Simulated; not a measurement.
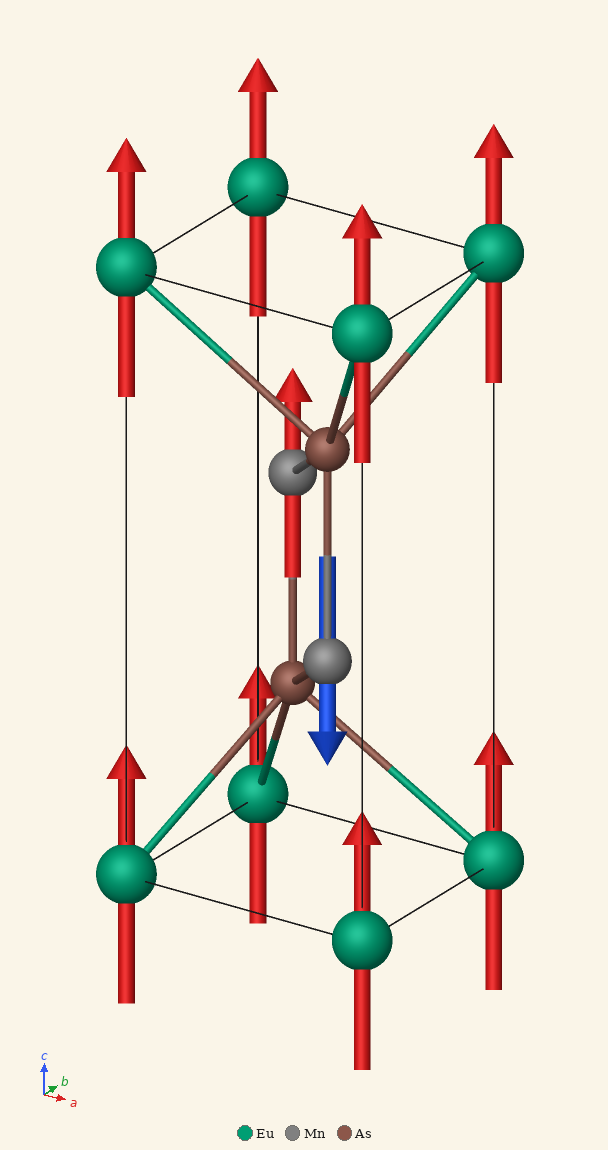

Structure drawing (ball-and-stick), viewed slightly off an axis. The simulation cell is drawn as a box. Arrows are the site magnetic moments above 0.25 μB (those induced on non-metal atoms are left out); longer means larger, and red and blue are up and down (without spin-orbit coupling the axis itself is arbitrary).

This is the state reached for EuMn₂As₂. The numbers come from DFT PBE, scalar-relativistic, plane waves, PAW, using a kinetic-energy cutoff of 420 eV, an 8×8×4 sampling of the Brillouin zone, Gaussian smearing of 0.05 eV, collinear spins.

Question: What is the magnetic arrangement?

Answer: Ferrimagnetic (within this cell). Site moments: 1 Eu +6.7 μB, 1 Mn +3.5 μB and 1 Mn −3.5 μB. The net spin moment of the whole cell is 6.9 μB.

Provenance: a structure based on an entry of the Crystallography Open Database. It was relaxed at fixed volume with DFT PBE, scalar-relativistic, plane waves, PAW.

The PBE fixed-volume relaxation behind this (5 atoms in its input) needed 45 s of wall time on 4 threads of AMD EPYC 7R43 (Zen 3), with a peak memory of 0.74 GiB. The host was shared, and the program was a development build.
